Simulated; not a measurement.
# Ru: band-structure calculation

- system: Ru (P6₃/mmc, 2 atoms in the cell)
- method: DFT LDA, scalar-relativistic, plane waves, PAW, no spin polarisation

The structure derives from an entry of the Crystallography Open Database. Figures and captions count atoms from 1; the log counts them from 0 in places.

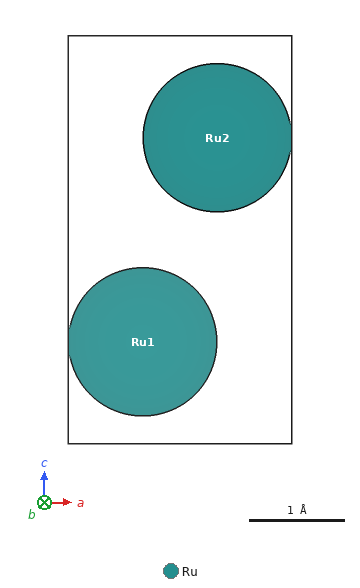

Figure 1. The structure (spheres-only view of the cell of the calculation, along the b axis; atoms are numbered from 1 in the order of the input).

**Input file**
```yaml
crystal:
  lattice:
    - [2.7200250912, 0.0, 0.0]
    - [-1.3600125456, 2.3556108279, 0.0]
    - [0.0, 0.0, 4.2967694967]
  atoms:
    - { symbol: Ru, position: [0.3333333333, 0.6666666667, 0.25] }
    - { symbol: Ru, position: [0.6666666667, 0.3333333333, 0.75] }
basis:
  ecutwfc: 420
kpoints:
  mp_grid: { grid: [18, 18, 10] }
  band_path:
    path:
      - [[0.0, 0.0, 0.0], [0.5, 0.0, 0.0], [0.33333333, 0.33333333, 0.0], [0.0, 0.0, 0.0], [0.0, 0.0, 0.5], [0.5, 0.0, 0.5], [0.33333333, 0.33333333, 0.5], [0.0, 0.0, 0.5]]
      - [[0.5, 0.0, 0.5], [0.5, 0.0, 0.0]]
      - [[0.33333333, 0.33333333, 0.5], [0.33333333, 0.33333333, 0.0]]
    npoints: 14
hamiltonian:
  xc: lda
scf:
  occupations: { method: gaussian, width: 0.1 }
  n_extra_bands: 6
output:
  forces: true
  stress: true
  eigenvalues: true
  populations: true
  dos: { projected: true, de: 0.02, nscf_kmesh: { grid: [27, 27, 15] } }
  bader: true
  write_density: true
  write_potential: true
  elf: true
  volumetric_format: npy
```

Machine: 1 thread of AMD EPYC (Zen 3), 64 GiB of memory available, shared host.

Run as:
```bash
dft run input.yaml --threads 1 --pin off --max-ram 2560MiB --backend cpu --events-out ev --progress --plain --runs-dir out
```

**What the program printed**
```
scf.n_extra_bands = 6 over 16 filled bands (N_el = 32.0): the run solves 22 bands
Engine: dft, x86_64-unknown-linux-gnu
Pseudopotentials: kind: paw
Pseudopotential: Ru, paw, valence charge 16, recommended cutoff 420 eV (normal), Ru.paw
Functional definition: SPW92
  exchange = slater_x
  correlation = pw_c
Crystal: 2 atoms, lattice volume = 27.531 Å³
Basis set: ecut = 420 eV, 537 PW (Γ)
Bands: 22, of which v1, the nominal top of the filled ones, is band 16 counted from 1 (15 counted from 0)
Symmetry: 24 space group operations
Space group: P63/mmc (ITA 194), of the structure as read, at distance tolerance 3.0e-5 Å
k-points: 222 of 3240
Non-local potential: Ru, projectors of the file, l = 0: 3, l = 1: 2, l = 2: 2, l = 3: 1
PAW form: soft (Blöchl's): semilocal exchange-correlation on the pseudo side does not see the compensation charge
PAW frozen core: Ru, regenerated for the run's functional, and the local potential with it (the file was generated under x = pbe(κ = 0.804, μ = 0.2195149727645171), c = pbe(β = 0.06672455060314922))
PAW one-centre angular grid: Ru, 590 points (default); XC on 64 Gauss nodes
Initial density: superposition of atomic densities (neutral atoms: chi_scale 0, normalization atom), corrected by the library's trained network
Initial wavefunctions: pseudopotential atomic-orbital guess
Functional: x = slater, c = lda
SCF iter   1: F=—  HF=-11516.521974 eV  |F-HF|=—  |Δ(HF+E_count)|=         —  Δρ=9.94e-3  dr2=1.19e-2  ethr=1.77e-3  ⟨swp⟩=5.0  Hψ=21391  notcnv=0
preconditioner: auto → none  [metal: Δε(μ)=0.018 eV  Ē_g=8.986 eV  σ=0.100 eV  W_gap=0.10  n_scr=8 (ndim 8)  ℏωp=28.3 eV  f_vac=0.000  D(μ)=1.85/eV (n_scr^D=22)  sad-step TF]
SCF iter   2: F=—  HF=-11516.520528 eV  |F-HF|=—  |Δ(HF+E_count)|=   1.45e-3  Δρ=5.31e-3  dr2=3.12e-3  ethr=3.72e-5  ⟨swp⟩=2.4  Hψ=7831  notcnv=0
SCF iter   3: F=—  HF=-11516.520123 eV  |F-HF|=—  |Δ(HF+E_count)|=   4.05e-4  Δρ=3.56e-4  dr2=1.73e-5  ethr=9.74e-6  ⟨swp⟩=2.1  Hψ=6317  notcnv=0
SCF iter   4: F=—  HF=-11516.520121 eV  |F-HF|=—  |Δ(HF+E_count)|=   2.28e-6  Δρ=8.40e-5  dr2=5.85e-7  ethr=5.40e-8  ⟨swp⟩=2.0  Hψ=8138  notcnv=0
iter 5 did not close the SCF: its close was put off for the readings that it lacked (scf_convergence_deferred on its scf_iter line)
SCF iter   5: F=-11516.520121 eV  HF=-11516.520121 eV  |F-HF|=5.60e-8  |Δ(HF+E_count)|=   8.50e-7  Δρ=2.42e-5  dr2=7.32e-8  ethr=1.83e-9  ⟨swp⟩=2.4  Hψ=7324  notcnv=0
SCF iter   6: F=-11516.520121 eV  HF=-11516.520121 eV  |F-HF|=2.82e-10  |Δ(HF+E_count)|=   3.03e-8  Δρ=6.30e-6  dr2=2.99e-9  ethr=2.29e-10  ⟨swp⟩=7.5  Hψ=30131  notcnv=0
SCF 1 converged in 6 iterations: F = -11516.520121 eV  dr2 = 2.99e-9
  greatest PAW one-centre occupation: 0.999 electrons in one spin orbital (limit 2), on the Ru atom at site 1 (counted from 0), in its partial waves of l = 0
NSCF: frozen V_eff on 129 k-points
NSCF: frozen V_eff on 600 k-points
SCF converged after 6 iterations
Free energy (F): -11516.520121 eV
Harris-Foulkes:  -11516.520121 eV  (|F-HF|=2.82e-10)
Internal energy: -11516.510869 eV  (E = F + TS)
E sigma→0 (E₀):  -11516.515495 eV
Entropy (-TS):   -0.009252 eV (-4.626 meV/atom)
Fermi energy:    22.809493 eV
--- Per-component energies (eV) ---
  E_band       = -125.976553
  E_kinetic    = 1027.034647
  E_local      = -2553.654179  (includes V_loc(G=0)·N_el)
  E_nonlocal   = 696.297087
  E_hartree    = 815.276417
  E_xc         = -378.607966
  E_vxc        = -477.192559  (∫ρ·V_xc dr)
  E_paw        = -6682.323129  (= ΣΔE_a)
  E_vpaw       = -449.015374  (= ΣTr[D̂ρ^β])
  E_aug_tail   = -0.000469  (compensation charges beyond the density's cutoff)
  E_ewald      = -4441.676646
  E_core_change = 1.143370  (= ΣΔE_core)
  E_smearing   = -0.009252  (= −TS)
  E_closure    = 0.000000  (closes the sum)
  Σ components = -11516.520121   (vs F -11516.520121, Δ=0.00e0)
--- Forces (eV/Å), atoms counted from 1 ---
  atom   1  Ru     0.00000000     0.00000000     0.00000000
  atom   2  Ru     0.00000000    -0.00000000     0.00000000
  max |Σ_I F_I| component: 1.39e-17 eV/Å
--- Stress (GPa, compression-positive) ---
      -16.218381      -0.000000       0.000000
        0.000000     -16.218381       0.000000
        0.000000       0.000000     -16.986905
  P = ⅓ Tr σ = -16.4746 GPa (-164.746 kbar)
--- Band table (eV; the first three rows and the last of 222) ---
  k-point 0: bands = ["-50.1475", "-49.9500", "-20.6724", "-19.7693", "-19.7693", "-19.6032", "-19.6032", "-19.5632", "14.8492", "16.6877", "20.2588", "20.2588", "20.4460", "20.9327", "20.9327", "21.4360", "21.4360", "23.9880", "23.9880", "24.0968", "32.9058", "37.6358"]
  k-point 1: bands = ["-50.1428", "-49.9549", "-20.6465", "-19.7653", "-19.7653", "-19.6073", "-19.6073", "-19.5917", "14.9606", "16.7238", "20.1894", "20.1894", "20.3905", "20.8664", "20.8664", "21.5927", "21.5927", "23.7156", "23.9950", "23.9950", "33.4047", "37.4006"]
  k-point 2: bands = ["-50.1289", "-49.9691", "-20.5709", "-19.7536", "-19.7536", "-19.6739", "-19.6192", "-19.6192", "15.2823", "16.8199", "20.0681", "20.0681", "20.2423", "20.6936", "20.6936", "21.9674", "21.9674", "22.7942", "23.9863", "23.9863", "34.6758", "37.0388"]
  k-point 221: bands = ["-49.9358", "-49.9358", "-20.4375", "-20.4375", "-20.1809", "-20.1809", "-19.7530", "-19.7530", "18.1862", "18.1862", "18.7762", "18.7762", "20.1409", "20.1409", "21.6542", "21.6542", "24.0220", "24.0220", "31.1048", "31.1048", "33.3940", "33.3940"]
--- Löwdin populations: 2 sites ---
  site symbol       q [e]
     0     Ru     15.9081
     1     Ru     15.9081
  spilling = 0.005742 (of n_electrons = 32.000000)
--- Bader charges: 2 sites ---
  site symbol  charge [e]  shift [e]
     0     Ru      0.0000     0.0000
     1     Ru      0.0000     0.0000
  estimated error of the sums over rays = 9.2e-5 e
```

**File populations.tsv**
```
# site	symbol	l	j	q
# orbitals = lowdin
# n_electrons = 32.000000
# spilling = 0.005742
0	Ru	0_4S	-	1.957406
0	Ru	0_5S	-	0.792105
0	Ru	1_4P	-	5.994463
0	Ru	2_4D	-	7.164162
1	Ru	0_4S	-	1.957406
1	Ru	0_5S	-	0.792105
1	Ru	1_4P	-	5.994463
1	Ru	2_4D	-	7.164162
```

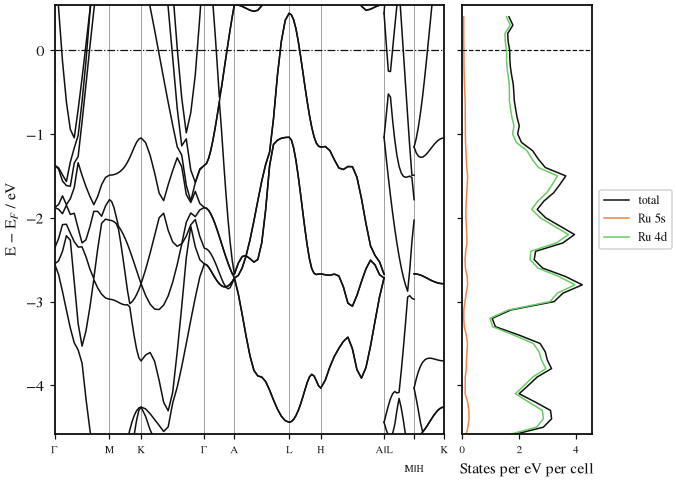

Figure 2. Band structure along Γ–M–K–Γ–A–L–H–A|L–M|H–K and density of states (projected on Löwdin-orthogonalised atomic shells), with energies from the Fermi level. Bands cross the Fermi level: a metal at this level of theory.

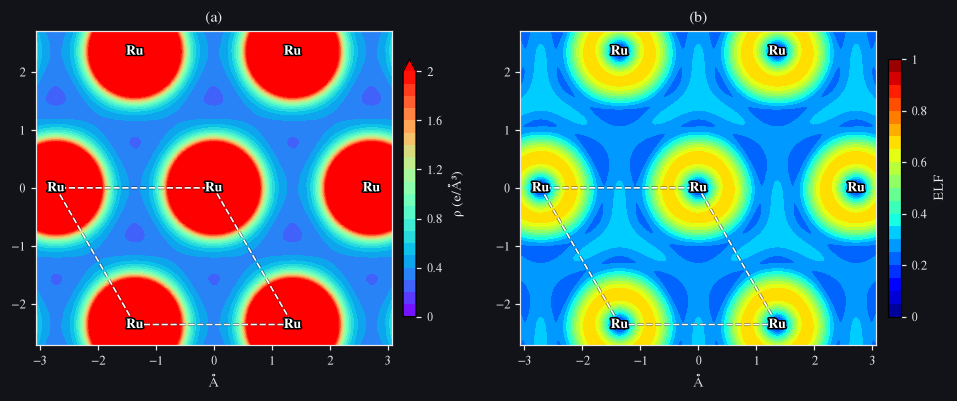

Figure 3. (a) valence charge density (pseudo); (b) ELF on the (001) plane of the conventional cell. Ru–Ru (2.72 Å): ρ is about 0.38 e/Å³ halfway; the ELF is about 0.30 at the midpoint (no shared electron pair). Away from the nuclei the density in this plane falls to 0.29 e/Å³ at its lowest. The strong features right at Ru lie inside the PAW spheres (semicore, d or f shells) and say nothing about bonding. In a PAW calculation such maps are meaningful between the atoms, not at the nuclei.

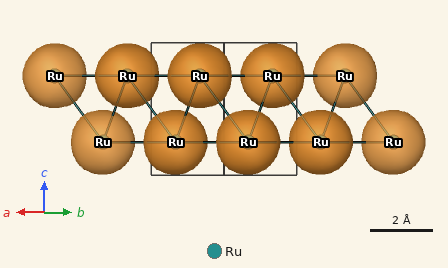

Figure 4. Isosurface of the valence electron density at 0.6 e/Å³ (orange), seen along [110]. Sticks mark near contacts. The outline is the cell set on symmetry axes. At this value the density breaks into separate islands; it holds about 80 % of the electrons treated as valence (semicore included). It is pinched off along the Ru–Ru (2.66 Å) and Ru–Ru (2.72 Å) contacts. On the grid the lowest density along these lines, outside the cores, is 0.42 e/Å³ (Ru–Ru, 2.66 Å) and 0.38 e/Å³ (Ru–Ru, 2.72 Å).

**Results in brief**

- outcome: converged
- space group (tolerance 0.01 Å): P6₃/mmc (194)
- electrons treated: 32
- free energy: −11516.5201 eV
- Fermi energy: 22.809 eV
- gap on the k-point mesh: none (metallic)
- pressure: −16.47 GPa
- largest force (length of the vector): under 0.001 eV/Å
- wall time: 54 s
- peak memory: 0.49 GiB

The cell is under a tension of 16.5 GPa at this level, so it is not at its equilibrium volume.
